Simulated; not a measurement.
The cell of SrMg2Sb2 (P-3m1). The cell is taken from the end point of a relaxation with DFT PBE, scalar-relativistic, plane waves, PAW.

```
Sr Mg Sb
1.0
     4.74893    0.00000    0.00000
    -2.37446    4.11269    0.00000
     0.00000    0.00000    7.87925
Sr Mg Sb
1 2 2
Direct
  0.00000 0.00000 0.00000
  0.66667 0.33333 0.37226
  0.33333 0.66667 0.62774
  0.33333 0.66667 0.25645
  0.66667 0.33333 0.74355
```

Q: Take as void every point where the procrystal density (the sum of the densities of spherically averaged neutral Hartree-Fock atoms) is below 0.005 e/bohr³. From Rb on the atoms have core potentials, so only their outer electrons count. What do the voids look like?

A: The voids take about 2.4 % of the cell (3.7 Å³ of 153.9 Å³) and are bounded by about 12 Å² of surface per cell. They are isolated pockets that do not connect across cells.

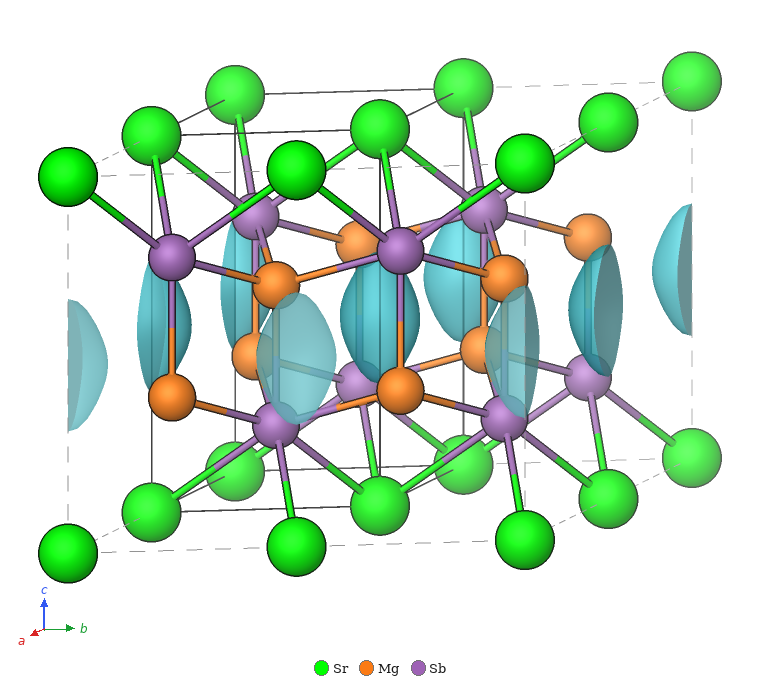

The voids drawn in 2×2×1 cells, view slightly off an axis. Pale faces close the region where the drawn box cuts it.

The PBE cell relaxation behind this (5 atoms in its input) took 52 s of wall time on one thread of Arm Neoverse V2, with a peak memory of 0.5 GiB. Command: `dft run input.yaml --threads 1 --pin off --max-ram 2048MiB --backend cpu --events-out ev --progress --plain --runs-dir out`. The host was shared with other jobs. The program was a development build.
